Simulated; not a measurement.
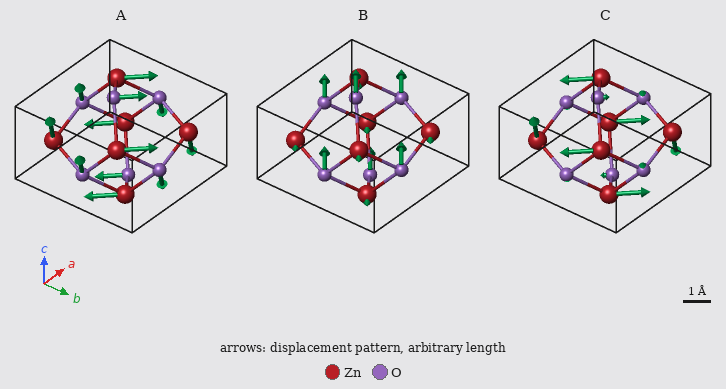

Modes of crystalline ZnO, space group P4₂/mnm (No. 136), at the zone centre. The green arrows give the relative displacements of the atoms. A ball-and-stick model of the cell of the calculation, seen from a free direction.

These are results of an electronic-structure code, DFT PBE, scalar-relativistic, plane waves, PAW, not measurements.

Frequencies are those without the non-analytic (LO–TO) term.

> Give the symmetry species and the selection rules of each.

A is B₁g, Raman-active by symmetry (53 cm⁻¹). B is A₂u, infrared-active by symmetry (412 cm⁻¹). C is A₂g, silent by symmetry (neither infrared- nor Raman-active) (153 cm⁻¹). The crystal has a centre of inversion, so no mode is both.

The PBE phonon run behind this took 2 min of wall time on 2 threads of Arm Neoverse V2, with a peak memory of 0.76 GiB. The host was shared, so the time is rough. The program was a development build.
